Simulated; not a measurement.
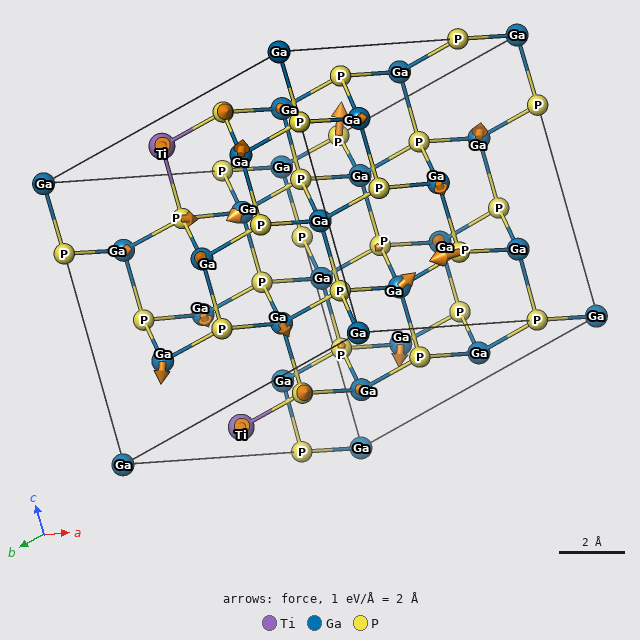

Starting geometry of a defect cell of composition TiGa$_{15}$P$_{16}$ (cell charge −1) with the computed forces as orange arrows. A ball-and-stick model of the cell of the calculation, seen from a free direction.

Case: Ti on a Ga site (a), charge -1, atoms relaxed at the host's cell.

Level of theory: DFT r2SCAN, scalar-relativistic, plane waves, PAW. Settings: plane-wave cutoff 500 eV; k-point mesh 2 × 2 × 2; occupations gaussian; smearing width 0.01 eV; mesh shifted by (0.5, 0.5, 0.5); collinear spin; atoms relaxed in a fixed cell; force threshold 0.025 eV/Å; at most 45 steps.

Q: Is this structure relaxed? If not, where do the atoms go?

A: It isn't relaxed: the largest force vector, on a P atom, is 0.59 eV/Å. The final displacements follow the starting forces only in part (cosine between the two patterns 0.70). After 2 accepted moves (3 points after the start) the energy has fallen by 65.8 meV per cell of the calculation. Largest force component: 0.46 eV/Å at the start, 0.0039 eV/Å at the end. 1 step only repeated the SCF at the same geometry. The atom that moves furthest is a P atom (0.061 Å roughly along [1 0 1]). Largest moves by element: P 0.061 Å, Ti 0.037 Å, Ga 0.028 Å. The cell doesn't change. Near-neighbour distances that change, for instance: Ga–P 2.386 → 2.338 Å, P–Ti 2.461 → 2.431 Å, Ga–P 2.312 → 2.338 Å, Ga–P 2.361 → 2.338 Å. Among the angles between lasting bonds that change: Ti–P–Ga 105.4° → 108.5°, Ti–P–Ga 105.9° → 108.5°, Ga–P–Ga 112.9° → 110.4°. Cost: 6.1 min on 8 threads of Intel(R) Xeon(R) Processor @ 2.50GHz (Skylake/Cascade Lake), on a shared host, peak memory 5.8 GiB.

Limits of the set-up: the cell is charged, on a uniform background, and energies carry no finite-size correction.
